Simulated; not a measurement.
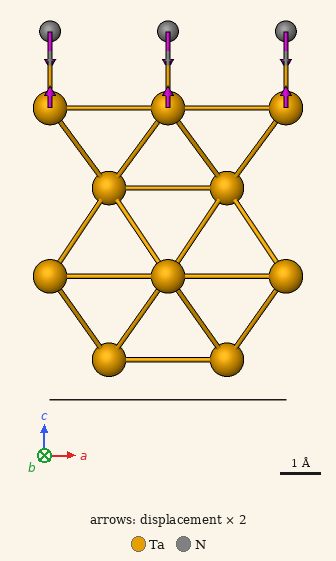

This is a constrained relaxation of a slab of composition Ta4N (cut from the Fm-3m phase). The starting structure is drawn; purple arrows show the displacements, 2 times their true length.

Style: ball-and-stick. Shown: the 2 × 3 repeat of the cell, outlined in the plane, without the vacuum, along the b axis.

Case: N put at a bridge Ta-Ta site. The slab is the (1 0 0) face of Ta with N on it. 2 atoms are held fixed.

Level of theory: DFT PBEsol, scalar-relativistic, plane waves, PAW. Set-up: plane-wave cutoff 420 eV; k-point mesh 10 × 10 × 1; occupations gaussian; smearing width 0.1 eV; no spin polarisation; dipole correction; atoms relaxed in a fixed cell; force threshold 0.03 eV/Å; at most 70 steps.

### Atoms of which element are displaced furthest, and by how much?

Nitrogen: up to 0.48 Å, against 0.29 Å for tantalum.

### Describe the change and its energy.

The energy falls by 3.463 eV per cell of the calculation in 4 accepted moves (5 points after the start). The largest force component left free by the constraints goes from 5.4 to 0.022 eV/Å. 1 step only repeated the SCF at the same geometry. The atom that moves furthest is the N atom (0.48 Å along the normal (−c)). By element the largest moves are N 0.48 Å, Ta 0.29 Å. The cell doesn't change. Near-neighbour distances that change, for instance: N–Ta 2.422 → 1.872 Å, Ta–Ta 2.894 → 3.088 Å, Ta–Ta 3.040 → 3.050 Å. Bond angles that change, for instance: Ta–N–Ta 75.1° → 104.1°. Cost: 40 s on 2 threads of Intel(R) Xeon(R) 6975P-C (Granite Rapids), with other jobs on the host, peak memory 0.62 GiB.

Limits of the set-up: the cell has an odd number of electrons but was run without spin polarisation; the periodic images lie only 3.0 Å apart, so the values are limited by the cell's size.
